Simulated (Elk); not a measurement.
**A series of single points on BeTe**

System: BeTe (F-43m, 2 atoms in the cell).
Method: Kohn-Sham DFT of a periodic cell, LDA, APW+lo converged, no spin polarisation (Elk 11.2.3 (patched build)).

The 7 runs differ only in the geometry, by an even scaling of the cell at fixed fractional positions. The structure derives from an entry of the Crystallography Open Database.

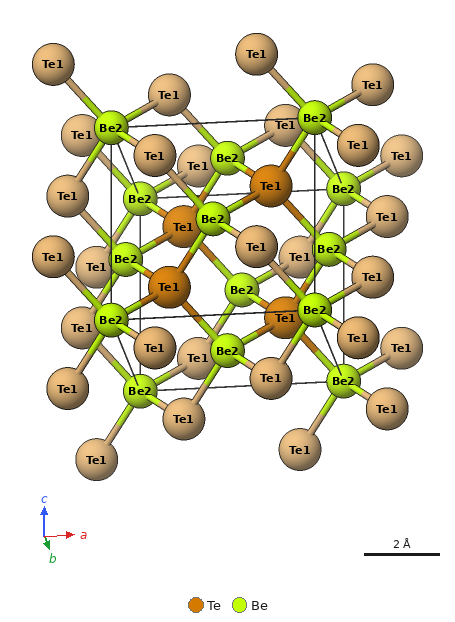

Figure 1. The structure of run 4 (ball-and-stick view of the cell 4 times as large as that of the calculation, set on its symmetry axes, seen at an oblique angle; neighbours outside the cell are drawn fainter; atoms are numbered from 1 in the order of the input). An atom can appear more than once, as a periodic image.

**Input of run 4**
```
tasks
  0

xctype
  3

rgkmax
  10.0

gmaxvr
  20.0

lmaxapw
  10

lmaxo
  8

nrmtscf
  1.5

nxlo
  2

lorbcnd
  .true.

nempty
  8

epspot
  1e-06

epsengy
  1e-05

maxscl
  120

stype
  3

swidth
  0.001837466

tforce
  .true.

sppath
  './'

avec
  0.00000000000 5.23454136521 5.23454136521
  5.23454136521 0.00000000000 5.23454136521
  5.23454136521 5.23454136521 0.00000000000

atoms
  2
  'Te.in'
  1
  0.7500000000 0.7500000000 0.7500000000   0.000 0.000 0.000
  'Be.in'
  1
  0.0000000000 0.0000000000 0.0000000000   0.000 0.000 0.000

ngridk
  8 8 8
```

Command:
```bash
OMP_NUM_THREADS=2 elk
```

Lattice vectors (Å) and fractional positions of run 4:
```
   0.000000    2.770000    2.770000
   2.770000    0.000000    2.770000
   2.770000    2.770000    0.000000
Te  0.750000  0.750000  0.750000
Be  0.000000  0.000000  0.000000
```

Run 6 differs from it as follows:
```diff
-  0.00000000000 5.23454136521 5.23454136521
-  5.23454136521 0.00000000000 5.23454136521
-  5.23454136521 5.23454136521 0.00000000000
+  0.00000000000 5.30342480889 5.30342480889
+  5.30342480889 0.00000000000 5.30342480889
+  5.30342480889 5.30342480889 0.00000000000
```

**Results, with one run withheld**

| run | volume per atom (Å³) | free energy per atom, from the lowest run given (meV) | gap on the mesh (eV) |
| --- | --- | --- | --- |
| 1 | 19.979 | 21.89 | 1.61 |
| 2 | 20.404 | 10.46 | 1.66 |
| 3 | 20.829 | 3.30 | 1.72 |
| 4 | 21.254 | 0.00 | 1.77 |
| 5 | 21.679 | 0.21 | 1.82 |
| 6 | 22.104 | ? | ? |
| 7 | 22.529 | 9.84 | 1.91 |

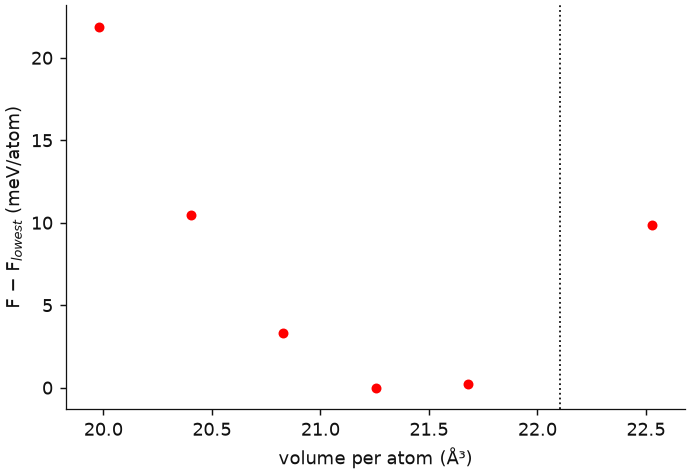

Figure 2. Free energy per atom of the runs given; the dotted line marks run 6.

Estimate the energy of run 6 from the others.

A cubic polynomial in V^(−2/3) (the Birch–Murnaghan form), fitted to the 6 runs given, misses them by under 0.01 meV per atom. With x = V^(−2/3) − 0.13102 Å⁻², it reads F = 0.86812 + 1646.1 x + 5.7106e+05 x² − 72172 x³ (meV per atom). At run 6 it gives 3.59 meV per atom, and the run itself gives 3.58. The fit has its minimum at 21.439 Å³ per atom, where V d²F/dV² gives 63.7 GPa: the bulk modulus at this level, since symmetry fixes the shape and the positions. The gap on the mesh goes, without turning, from 1.61 eV in run 1 to 1.91 eV in run 7; run 6 has 1.86 eV. These are gaps of this functional on this mesh, which can miss the band edges; they aren't the measured gap.

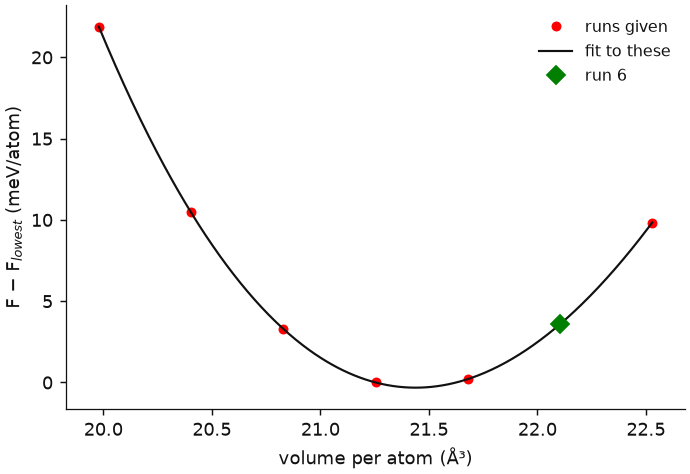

Figure 3. The fit and the withheld run.

**End of the output (run 6)**
```
[...]
 core                        :    38.00000000
 valence                     :    18.00000000
 interstitial                :    3.506859519
 muffin-tins (core leakage)
  species : 1 (Te)
   atom 1                    :    49.83633918     (  0.7220347163E-03)
  species : 2 (Be)
   atom 1                    :    2.656801305     (  0.1756144394E-02)
 total in muffin-tins        :    52.49314048
 total calculated charge     :    55.99754824
 total charge                :    56.00000000
 error                       :   0.2451764795E-02

┌──────────────────────────────┐
│ Self-consistent loop stopped │
└──────────────────────────────┘

Warning : core states of species 1 leak from the muffin-tin :   0.7220347163E-03

Warning : core states of species 2 leak from the muffin-tin :   0.1756144394E-02

Wrote STATE.OUT

Forces :
 species :    1 (Te)
  atom :    1
   Hellmann-Feynman          :    -0.00000000    0.00000000    0.00000000
   IBS                       :     0.00000000   -0.00000000   -0.00000000
   total force               :     0.00000000   -0.00000000   -0.00000000
   total magnitude           :     0.00000000
 species :    2 (Be)
  atom :    1
   Hellmann-Feynman          :     0.00000000   -0.00000000   -0.00000000
   IBS                       :    -0.00000000    0.00000000    0.00000000
   total force               :    -0.00000000    0.00000000    0.00000000
   total magnitude           :     0.00000000
```

The program warns: core states of species 1 leak from the muffin-tin; core states of species 2 leak from the muffin-tin.

Timing: 7 timed runs behind this (LDA equation of state; inputs of 2 atoms) took 2.7 to 3.3 min of wall time each (median 2.9 min), on 2 threads of Arm Neoverse V1. The hosts were shared with other jobs.
